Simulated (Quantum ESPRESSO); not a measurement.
# Band-structure run, with input and output: TaN (part 3 of 3)

Continued. System: TaN (P6₃mc, 4 atoms in the cell). Method: Kohn-Sham DFT of a periodic cell, PBE, spin-orbit coupling, PseudoDojo 0.4 FR PBE standard, no spin polarisation (Quantum ESPRESSO 7.5); cutoff 1142.88 eV, 10×10×6 k-mesh, fermi-dirac of 0.05 eV. The structure derives from an entry of the Crystallography Open Database.

Geometry of the input (Å; fractional positions):
```
3.0500  0.0000  0.0000
-1.5250  2.6414  0.0000
0.0000  0.0000  4.9400
Ta 0.3333  0.6667  0.0000
Ta 0.6667  0.3333  0.5000
N  0.3333  0.6667  0.3850
N  0.6667  0.3333  0.8850
```

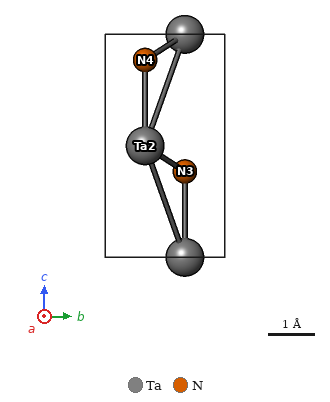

**Figure 1.** The structure as given in the input (ball-and-stick view of the cell of the calculation, along the a axis; atoms are numbered from 1 in the order of the input).

### What the program printed, continued
```
   -45.5326 -45.5325 -45.4832 -45.4832 -18.9281 -18.8359 -18.7271 -18.7011
   -11.1763 -10.7764 -10.7618 -10.6586 -10.6029 -10.4828 -10.0459 -10.0262
     4.8940   5.1209   5.6234   6.1414  13.0644  13.2304  13.9781  14.1230
    14.5307  14.5775  15.4289  15.6335  15.7935  16.0665  16.8079  16.8574
    19.3210  19.4340  21.2997  21.4212  22.7587  22.8801  23.9753  24.1695
    25.1327  25.1446  26.0508  26.2568  27.6163  27.9321  28.7602  28.9840
    29.2313  29.4974  30.6535  30.7723

          k = 0.1388 0.5610 0.1428 (  3491 PWs)   bands (ev):

   -45.5293 -45.5292 -45.4865 -45.4865 -18.9142 -18.8300 -18.7351 -18.7165
   -11.1553 -10.8531 -10.7788 -10.6862 -10.5123 -10.4370 -10.0551 -10.0430
     4.9940   5.1762   5.6252   6.1032  12.9836  13.1270  13.6766  13.8102
    14.6151  14.7453  15.2830  15.4830  15.7565  15.9613  16.6499  16.6966
    19.7472  19.8557  21.7973  21.9182  23.0163  23.1423  24.0967  24.2518
    24.9143  24.9947  25.8103  25.9971  27.7861  28.1010  28.8724  29.0320
    29.2177  29.4238  30.5940  30.7795

          k = 0.1388 0.5610 0.2857 (  3486 PWs)   bands (ev):

   -45.5203 -45.5202 -45.4956 -45.4956 -18.8758 -18.8145 -18.7593 -18.7530
   -11.0968 -10.9391 -10.8167 -10.7664 -10.3566 -10.3297 -10.1010 -10.0950
     5.2350   5.3193   5.6219   5.9665  12.8275  12.9117  13.1487  13.2474
    14.8599  15.0113  15.1540  15.3274  15.6375  15.7976  16.2527  16.3086
    20.7558  20.8803  22.4564  22.7001  23.3604  23.5114  24.3320  24.4081
    24.6558  24.8359  25.6534  25.6743  27.9725  28.1200  28.7265  28.7843
    29.5305  29.7224  30.3502  30.5963

          k = 0.1388 0.5610-0.4285 (  3478 PWs)   bands (ev):

   -45.5079 -45.5079 -45.5079 -45.5079 -18.8249 -18.8249 -18.7782 -18.7782
   -11.0171 -11.0171 -10.8222 -10.8222 -10.2409 -10.2409 -10.1656 -10.1656
     5.4026   5.4026   5.7315   5.7315  12.8133  12.8133  12.9064  12.9064
    15.0594  15.0594  15.2389  15.2389  15.7874  15.7874  15.9148  15.9148
    21.8892  21.8892  22.1298  22.1298  23.7407  23.7407  23.9145  23.9145
    25.4972  25.4972  25.5778  25.5778  28.1189  28.1189  28.1856  28.1856
    29.9750  29.9750  30.2410  30.2410

          k = 0.1388 0.7212 0.0000 (  3486 PWs)   bands (ev):

   -45.5132 -45.5132 -45.4814 -45.4814 -18.9284 -18.8669 -18.7870 -18.7666
   -11.1633 -10.9924 -10.9011 -10.7753 -10.5872 -10.5049 -10.1325 -10.1044
     5.1020   5.4087   5.9079   6.1113  13.1454  13.3229  13.9153  13.9711
    14.7428  14.8088  15.7722  16.0483  16.2539  16.3267  17.2351  17.3138
    19.8943  20.0408  21.3511  21.4769  22.4571  22.6105  23.6965  23.7707
    24.2328  24.2711  26.2970  26.4728  27.3694  27.5131  27.8572  27.9872
    28.9297  29.1322  29.7600  29.8319

          k = 0.1388 0.7212 0.1428 (  3487 PWs)   bands (ev):

   -45.5111 -45.5110 -45.4835 -45.4835 -18.9199 -18.8629 -18.7946 -18.7760
   -11.1696 -11.0019 -10.9583 -10.8084 -10.5102 -10.4485 -10.1311 -10.1122
     5.1755   5.4519   5.8961   6.0829  13.0565  13.2179  13.6382  13.6917
    14.8222  14.8945  15.7557  15.9557  16.1799  16.2550  17.0693  17.0959
    20.2629  20.4204  21.7887  21.9772  22.7439  22.8409  23.7652  23.8257
    24.2753  24.3565  26.0379  26.1958  27.5795  27.7886  28.0787  28.1468
    28.5721  28.7471  29.6625  29.7590

          k = 0.1388 0.7212 0.2857 (  3471 PWs)   bands (ev):

   -45.5052 -45.5052 -45.4894 -45.4894 -18.8961 -18.8535 -18.8149 -18.7980
   -11.1735 -11.0765 -10.9750 -10.8752 -10.3753 -10.3334 -10.1465 -10.1434
     5.3663   5.5564   5.8520   5.9880  12.8643  12.9881  13.1381  13.1891
    15.1112  15.1675  15.7512  15.8375  16.0376  16.1457  16.5892  16.6561
    21.0864  21.2559  22.0526  22.3706  23.6449  23.8277  24.0125  24.1425
    24.5772  24.7256  25.5681  25.6793  27.1937  27.2955  28.3116  28.4414
    28.6926  28.8082  29.3946  29.5049

          k = 0.1388 0.7212-0.4285 (  3476 PWs)   bands (ev):

   -45.4973 -45.4973 -45.4973 -45.4973 -18.8644 -18.8644 -18.8190 -18.8190
   -11.1464 -11.1464 -10.9378 -10.9378 -10.2721 -10.2721 -10.1827 -10.1827
     5.5642   5.5642   5.8571   5.8571  12.8212  12.8212  12.9298  12.9298
    15.3934  15.3934  15.7839  15.7839  16.0446  16.0446  16.2772  16.2772
    21.7895  21.7895  22.0412  22.0412  24.1627  24.1627  24.3304  24.3304
    25.1360  25.1360  25.3261  25.3261  27.4104  27.4104  27.5231  27.5231
    29.0337  29.0337  29.2466  29.2467

          k = 0.2776 0.4808 0.0000 (  3475 PWs)   bands (ev):

   -45.5356 -45.5356 -45.4838 -45.4838 -18.9298 -18.8297 -18.7129 -18.6899
   -11.1577 -10.7494 -10.6793 -10.6751 -10.5724 -10.5047 -10.0642 -10.0433
     4.8378   5.1167   5.6263   6.1875  13.4370  13.5294  13.8475  13.8666
    14.6862  14.8386  14.9931  15.0021  15.5132  16.0173  16.7704  16.7889
    19.6185  19.6656  20.8158  20.9352  22.9135  22.9919  23.7308  23.9069
    25.0488  25.1022  25.9742  26.1876  28.2809  28.7055  29.1635  29.2600
    29.6698  29.8735  30.9978  31.0981

          k = 0.2776 0.4808 0.1428 (  3481 PWs)   bands (ev):

   -45.5321 -45.5321 -45.4873 -45.4873 -18.9152 -18.8237 -18.7208 -18.7058
   -11.1365 -10.8473 -10.7036 -10.6210 -10.5306 -10.4647 -10.0725 -10.0619
     4.9435   5.1685   5.6353   6.1483  13.2918  13.3881  13.7358  13.7604
    14.6462  14.7465  14.8299  14.8831  15.5450  15.9001  16.5952  16.6345
    20.0480  20.1242  21.2765  21.3317  23.2689  23.3159  23.8870  24.0315
    24.8421  24.8455  25.7960  25.9870  28.2419  28.6160  29.2005  29.2725
    29.7851  29.9854  30.9446  31.1355

          k = 0.2776 0.4808 0.2857 (  3496 PWs)   bands (ev):

   -45.5227 -45.5227 -45.4968 -45.4968 -18.8753 -18.8093 -18.7460 -18.7415
   -11.0813 -10.9397 -10.7400 -10.6860 -10.3747 -10.3716 -10.1197 -10.1096
     5.2002   5.2885   5.6591   6.0097  13.0281  13.1049  13.3165  13.3761
    14.6281  14.6973  14.8668  14.8955  15.5065  15.7444  16.1821  16.2611
    21.0261  21.2036  22.0167  22.1160  23.6706  23.7236  23.9405  23.9808
    24.6992  24.8859  25.6960  25.7516  28.1214  28.3254  28.9135  28.9621
    30.1022  30.2695  30.8917  31.1759

          k = 0.2776 0.4808-0.4285 (  3492 PWs)   bands (ev):

   -45.5097 -45.5097 -45.5097 -45.5097 -18.8235 -18.8235 -18.7642 -18.7642
   -11.0120 -11.0120 -10.7396 -10.7396 -10.2868 -10.2868 -10.1690 -10.1690
     5.3639   5.3639   5.7822   5.7822  12.9584  12.9584  13.0880  13.0880
    14.7133  14.7133  14.9235  14.9235  15.6954  15.6954  15.8937  15.8937
    21.9840  21.9840  22.3566  22.3566  23.3629  23.3629  23.5901  23.5901
    25.5943  25.5943  25.6738  25.6738  28.2175  28.2175  28.2738  28.2738
    30.5431  30.5431  30.8329  30.8329

          k = 0.2776 0.6411 0.0000 (  3488 PWs)   bands (ev):

   -45.5133 -45.5133 -45.4813 -45.4813 -18.9455 -18.8490 -18.7865 -18.7598
   -11.1583 -10.9351 -10.8582 -10.6938 -10.6385 -10.5606 -10.2050 -10.1716
     5.0666   5.5660   5.9276   6.2732  13.4779  13.6318  14.1576  14.3163
    14.7265  14.8154  15.4610  15.6982  15.8293  16.0339  17.1033  17.1385
    19.7275  19.8435  20.9299  21.0482  22.2366  22.4640  23.3119  23.3927
    23.8465  23.9121  26.0970  26.2621  28.4735  28.8147  29.3363  29.4861
    29.6652  29.7042  30.4442  30.5007

          k = 0.2776 0.6411 0.1428 (  3487 PWs)   bands (ev):

   -45.5111 -45.5111 -45.4835 -45.4835 -18.9361 -18.8489 -18.7904 -18.7698
   -11.1722 -11.0102 -10.8589 -10.7093 -10.5659 -10.5097 -10.1968 -10.1776
     5.1466   5.5858   5.9372   6.2433  13.4256  13.5944  13.9478  14.0190
    14.6242  14.7989  15.2936  15.4777  15.9179  16.0877  16.9092  16.9495
    20.1108  20.2324  21.4136  21.6033  22.5299  22.7161  23.2819  23.4060
    24.0003  24.1041  25.9122  26.0822  28.3077  28.7064  29.1988  29.3442
    29.6646  29.8100  30.4037  30.5220

          k = 0.2776 0.6411 0.2857 (  3492 PWs)   bands (ev):

   -45.5053 -45.5053 -45.4893 -45.4893 -18.9103 -18.8532 -18.7999 -18.7906
   -11.1931 -11.1175 -10.8432 -10.7544 -10.4589 -10.4077 -10.1975 -10.1876
     5.3487   5.6139   5.9638   6.1493  13.2076  13.3668  13.5037  13.5533
    14.7009  14.8075  15.2642  15.3959  15.9092  16.0442  16.4221  16.5228
    20.8535  21.0338  21.7983  22.1990  23.3562  23.4736  23.6301  23.7697
    24.5806  24.7465  25.5138  25.6705  27.5479  27.8099  28.6420  28.8249
    29.8220  29.9600  30.3191  30.4817

          k = 0.2776 0.6411-0.4285 (  3484 PWs)   bands (ev):

   -45.4973 -45.4973 -45.4973 -45.4973 -18.8764 -18.8764 -18.8028 -18.8028
   -11.1817 -11.1817 -10.8050 -10.8050 -10.3826 -10.3826 -10.2003 -10.2003
     5.5502   5.5502   6.0293   6.0293  13.1399  13.1399  13.3092  13.3092
    14.9093  14.9093  15.3434  15.3434  15.9818  15.9818  16.1385  16.1385
    21.4401  21.4401  21.8328  21.8328  23.9790  23.9790  24.1055  24.1055
    25.2464  25.2464  25.4631  25.4631  27.4278  27.4278  27.5352  27.5352
    30.0292  30.0292  30.3782  30.3782

          k = 0.2776 0.8014 0.0000 (  3494 PWs)   bands (ev):

   -45.5024 -45.5024 -45.4828 -45.4828 -18.9474 -18.8604 -18.8088 -18.7924
   -11.1566 -11.0138 -10.9194 -10.7345 -10.6565 -10.5172 -10.2830 -10.2302
     5.1357   5.7313   6.1497   6.1842  13.3933  13.5890  14.5478  14.6025
    14.7091  14.8339  15.6260  15.9367  16.1695  16.1769  17.1351  17.1589
    20.3081  20.5400  20.5966  20.7446  21.3937  21.3990  22.7869  22.7966
    24.1966  24.2591  26.2770  26.3918  28.6180  28.8677  28.9285  29.0196
    29.6001  29.7577  30.2062  30.2292

          k = 0.2776 0.8014 0.1428 (  3483 PWs)   bands (ev):

   -45.5011 -45.5010 -45.4841 -45.4841 -18.9411 -18.8615 -18.8148 -18.7963
   -11.1908 -11.0813 -10.9072 -10.7455 -10.5926 -10.4762 -10.2634 -10.2293
     5.2076   5.7420   6.1350   6.1769  13.3879  13.6093  14.1944  14.2477
    14.6128  14.6240  15.7439  15.8847  16.1749  16.1919  16.9086  16.9822
    20.6205  20.7518  20.9070  21.0373  21.9891  22.1287  22.7426  22.7690
    24.3873  24.4431  26.1296  26.2506  28.4028  28.8053  28.9089  29.0887
    29.4575  29.5050  30.1427  30.1579

          k = 0.2776 0.8014 0.2857 (  3487 PWs)   bands (ev):

   -45.4975 -45.4974 -45.4876 -45.4876 -18.9230 -18.8718 -18.8223 -18.8062
   -11.2416 -11.1866 -10.8729 -10.7806 -10.4914 -10.4137 -10.2257 -10.2236
     5.3954   5.7353   6.1034   6.1509  13.2546  13.4531  13.6375  13.6463
    14.6956  14.7042  15.7054  15.7860  16.1420  16.1994  16.4241  16.6231
    20.9143  20.9282  21.4051  21.5532  23.0797  23.1463  23.6692  23.7777
    24.8272  24.8664  25.7834  25.9073  27.3607  27.6605  28.4771  28.6932
    29.5171  29.5584  30.0176  30.0238

          k = 0.2776 0.8014-0.4285 (  3472 PWs)   bands (ev):

   -45.4925 -45.4925 -45.4925 -45.4925 -18.8967 -18.8967 -18.8174 -18.8174
   -11.2466 -11.2466 -10.8275 -10.8275 -10.4198 -10.4198 -10.2116 -10.2116
     5.6126   5.6126   6.1113   6.1113  13.2146  13.2146  13.4046  13.4046
    14.9892  14.9892  15.5245  15.5245  16.1355  16.1355  16.3544  16.3544
    21.0981  21.0981  21.4126  21.4126  24.1831  24.1831  24.3151  24.3151
    25.3086  25.3086  25.5940  25.5940  27.1524  27.1524  27.2527  27.2527
    29.6456  29.6456  29.9668  29.9668

          k = 0.4164 0.7212 0.0000 (  3476 PWs)   bands (ev):

   -45.4969 -45.4968 -45.4847 -45.4847 -18.9573 -18.8530 -18.8172 -18.8027
   -11.1446 -11.0711 -10.8310 -10.7282 -10.6862 -10.5117 -10.3500 -10.3325
     5.1565   5.8975   6.1649   6.2872  13.5346  13.5681  14.7162  15.0995
    15.1529  15.4314  15.7193  15.7943  15.7994  15.8297  16.7972  16.8140
    19.9486  20.0431  20.7855  20.9467  21.0066  21.2142  22.0569  22.1497
    24.3860  24.4356  26.2528  26.3179  29.1794  29.5928  29.7615  30.0485
    30.0667  30.1448  30.3019  30.3432

          k = 0.4164 0.7212 0.1428 (  3491 PWs)   bands (ev):

   -45.4960 -45.4960 -45.4855 -45.4855 -18.9515 -18.8602 -18.8174 -18.8060
   -11.1900 -11.1353 -10.8115 -10.7080 -10.6531 -10.4951 -10.3193 -10.3164
     5.2284   5.8814   6.1737   6.2775  13.6671  13.6950  14.3120  14.5690
    14.7339  14.9630  15.6008  15.7158  16.1182  16.2273  16.6398  16.7005
    20.1072  20.1534  21.2960  21.3499  21.6181  21.7756  22.0203  22.3047
    24.5468  24.5983  26.1486  26.2195  28.8177  29.2764  29.5216  29.7904
    30.0174  30.0444  30.3386  30.3486

          k = 0.4164 0.7212 0.2857 (  3489 PWs)   bands (ev):

   -45.4938 -45.4938 -45.4877 -45.4877 -18.9346 -18.8809 -18.8175 -18.8120
   -11.2605 -11.2341 -10.7670 -10.7039 -10.5956 -10.4942 -10.2633 -10.2568
     5.4167   5.8085   6.1958   6.2519  13.6508  13.8295  13.9337  13.9603
    14.3646  14.4341  15.4586  15.6269  16.2408  16.2568  16.4121  16.4709
    20.3626  20.3988  21.1793  21.3207  22.9985  23.2273  23.3933  23.6079
    24.9290  24.9852  25.8679  25.9476  27.6971  28.0616  28.4062  28.6272
    30.0001  30.0013  30.3742  30.3896

          k = 0.4164 0.7212-0.4285 (  3486 PWs)   bands (ev):

   -45.4907 -45.4907 -45.4907 -45.4907 -18.9088 -18.9088 -18.8161 -18.8161
   -11.2825 -11.2825 -10.7265 -10.7265 -10.5371 -10.5371 -10.2282 -10.2282
     5.6422   5.6422   6.2228   6.2228  13.5385  13.5385  13.7493  13.7493
    14.6664  14.6664  15.2326  15.2326  16.2597  16.2597  16.3558  16.3558
    20.6204  20.6204  20.9482  20.9482  24.3665  24.3665  24.5076  24.5076
    25.3063  25.3063  25.6772  25.6772  27.0760  27.0760  27.1668  27.1668
    30.0000  30.0000  30.4015  30.4015

     the Fermi energy is    22.5698 ev

!    total energy              =    -302.25323620 Ry
     estimated scf accuracy    <          7.1E-11 Ry
     smearing contrib. (-TS)   =      -0.00087397 Ry
     internal energy E=F+TS    =    -302.25236223 Ry

     The total energy is F=E-TS. E is the sum of the following terms:
     one-electron contribution =     -22.13118188 Ry
     hartree contribution      =      37.03610761 Ry
     xc contribution           =     -72.97179297 Ry
     ewald contribution        =    -244.18549499 Ry

     convergence has been achieved in  10 iterations

     Forces acting on atoms (cartesian axes, Ry/au):

     atom    1 type  1   force =     0.00000000   -0.00000000    0.09072179
     atom    2 type  1   force =     0.00000000    0.00000000    0.09072179
     atom    3 type  2   force =     0.00000000    0.00000000   -0.09072179
     atom    4 type  2   force =     0.00000000   -0.00000000   -0.09072179

     Total force =     0.181444     Total SCF correction =     0.000001

     Computing stress (Cartesian axis) and pressure

          total   stress  (Ry/bohr**3)                   (kbar)     P=     1350.87
   0.00972445   0.00000000   0.00000000         1430.52        0.00        0.00
   0.00000000   0.00972445   0.00000000            0.00     1430.52        0.00
   0.00000000   0.00000000   0.00810023            0.00        0.00     1191.59

=------------------------------------------------------------------------------=
   JOB DONE.
=------------------------------------------------------------------------------=
```

### File pp_potential.out
```
This program is part of the open-source Quantum ESPRESSO suite
     for quantum simulation of materials; please cite
         "P. Giannozzi et al., J. Phys.:Condens. Matter 21 395502 (2009);
         "P. Giannozzi et al., J. Phys.:Condens. Matter 29 465901 (2017);
         "P. Giannozzi et al., J. Chem. Phys. 152 154105 (2020);
          URL
     in publications or presentations arising from this work. More details at

     ./tmp/pwscf.save/

     IMPORTANT: XC functional enforced from input :
     Exchange-correlation= PBE
                           (   1   4   3   4   0   0   0)
     Any further DFT definition will be discarded
     Please, verify this is what you really want

     G-vector sticks info
     --------------------
     sticks:   dense  smooth     PW     G-vecs:    dense   smooth      PW
     Sum         769     769    223                27871    27871    4367

     Using Slab Decomposition

     Calling punch_plot, plot_num =  11
     Writing data to file  potential.dat
     Reading data from file  potential.dat

     Writing data to be plotted to file potential.cube
     Plot Type: 3D                     Output format: Gaussian cube

=------------------------------------------------------------------------------=
   JOB DONE.
=------------------------------------------------------------------------------=
```

### Results in brief

| quantity | value |
| --- | --- |
| outcome | converged |
| space group (tolerance 0.01 Å) | P6₃mc (186) |
| electrons treated | 36 |
| free energy | −4112.3648 eV |
| Fermi energy of the self-consistent step | 22.570 eV |
| gap on the k-point mesh | none (metallic) |
| pressure | 135.09 GPa |
| largest force (length of the vector) | 2.333 eV/Å |
| hardware | 1 thread of Arm Neoverse V1, 24 GiB of memory available, shared host |
| wall time | 17 min |
| peak memory | 0.43 GiB |

The cell is under a pressure of 135 GPa at this level, so it is not at its equilibrium volume.
